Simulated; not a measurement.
System: ZrOs, space group Pm-3m (No. 221).

Starting cell:
```yaml
crystal:
  lattice:
    - [3.26300, 0.00000, 0.00000]
    - [0.00000, 3.26300, 0.00000]
    - [0.00000, 0.00000, 3.26300]
  atoms:
    - { symbol: Zr, position: [0.50000, 0.50000, 0.50000] }
    - { symbol: Os, position: [0.00000, 0.00000, 0.00000] }
```

Computed with an electronic-structure code: homogeneous strain of a crystal along one Voigt pattern with engineering shear, fractional coordinates fixed, by plane-wave density functional theory with PAW datasets, free energies less that of the undisturbed cell; scalar-relativistic. Level: PBEsol, no spin polarisation.

| setting | value |
| --- | --- |
| wave cutoff | 420 eV |
| k mesh | 14×14×14 |
| occupations | Gaussian |
| smearing width | 0.15 eV |
| k shift | (0, 0, 0) (mesh steps) |
| start | as given |
| strain pattern | (1, -1, 0, 0, 0, 0) (xx yy zz yz xz xy with engineering shear) |

What does the calculation give for the energy change against strain? The strain takes the values −0.060, −0.030, 0.000, 0.015, 0.045.

The energy rises on both sides of the starting structure, which is therefore the lowest of these points. The energy change is 89.72 meV/atom at strain −0.060 and 52.62 meV/atom at 0.045; the lowest computed point is at strain 0.000 (0.00 meV/atom).

```tsv
strain	energy change (meV/atom)
-0.060	89.72
-0.030	24.41
0.000	0.00
0.015	6.21
0.045	52.62
```

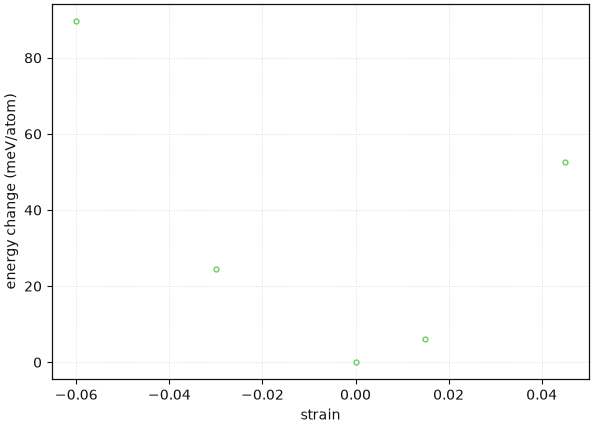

Caveats: reference crystal is not relaxed.

Run times: 5 of the runs behind this (PBEsol single point; inputs of 2 atoms) needed 5.6 to 15 s of wall time each (median 15 s), on one thread of Arm Neoverse V1 (where recorded). Some hosts were shared, and the program was a development build.
